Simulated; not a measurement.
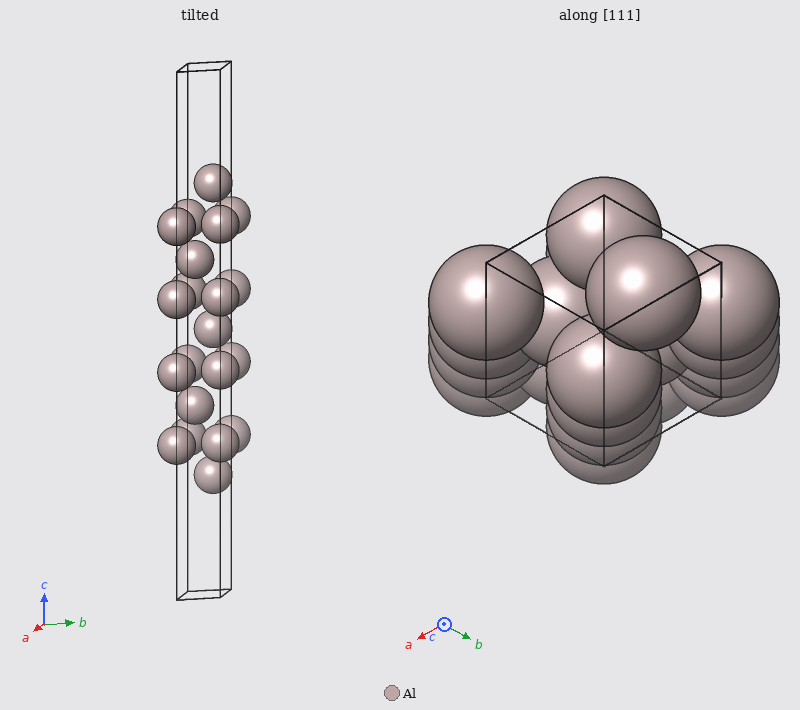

We look at a space-filling model of the crystal slightly off an axis and along [111]. The lines enclose the simulation cell; boundary atoms appear with their images. Cell: a = 2.822 Å, b = 2.822 Å, c = 33.524 Å, α = 90.00°, β = 90.00°, γ = 120.00°.

What structure is drawn here?

- The element is aluminium.
- The cell holds nine atoms.

Starting structure: a structure based on an entry of the Materials Project, from which, or from its relaxed cell, a slab was cut. Earlier steps of the study may have refined or changed the cell and positions. It was run through an electronic-structure code as a DFT input.

Time and hardware: the r2SCAN single point behind this took 55 s of wall time on one thread of Intel Xeon at 2.5 GHz (Skylake/Cascade Lake). Shared host; development build.
